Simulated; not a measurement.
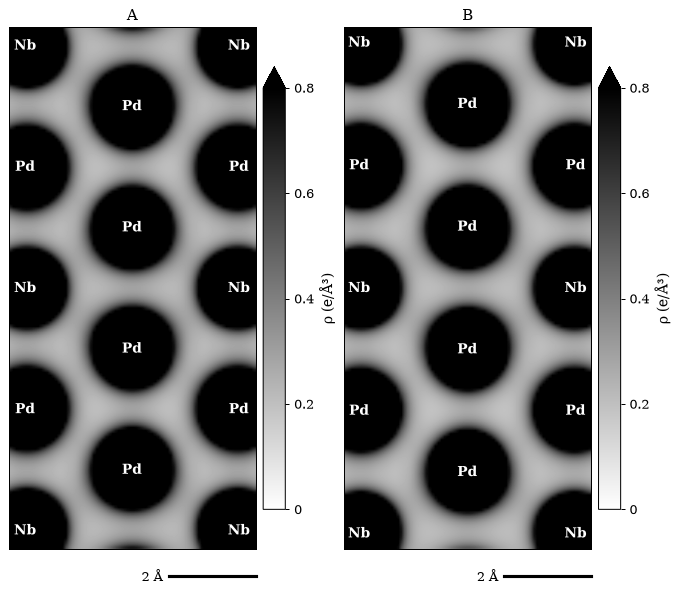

NbPd3. The valence charge density (pseudo) of two cells that differ in size, on the (110) plane of each (indices in the axes of the calculation cell), at one length scale and on one colour scale: B has 16.5 Å³ an atom and A 15.9.

Space group I4/mmm; computed without spin polarisation.

Computed with DFT PBEsol, scalar-relativistic, plane waves, PAW.

Core electrons are frozen (PAW), and the valence fields are smoothed inside the atomic spheres.

The larger cell:

```
Nb Pd
1.0
    -2.00131    2.00131    4.11157
     2.00131   -2.00131    4.11157
     2.00131    2.00131   -4.11157
Nb Pd
1 3
Direct
  0.00000 0.00000 0.00000
  0.75000 0.25000 0.50000
  0.25000 0.75000 0.50000
  0.50000 0.50000 0.00000
```

The smaller cell: a = 4.930 Å, b = 4.930 Å, c = 4.930 Å, α = 132.73°, β = 132.73°, γ = 69.08°.

> What changes from the larger cell to the smaller?

From the larger cell to the smaller, the shortest Nb–Pd contact goes from 2.83 to 2.80 Å; Pd–Pd goes from 2.83 to 2.80 Å, and the density at its midpoint from 0.27 to 0.29 e/Å³; the pressure goes from −17 to −11 GPa.

Of two timed runs behind this (PBEsol fixed-volume relaxation; inputs of 4 atoms), the shorter took 2 min of wall time and the longer 2.2 min, on one thread of Arm Neoverse V1. The hosts were shared, so the times are rough. The program was a development build.
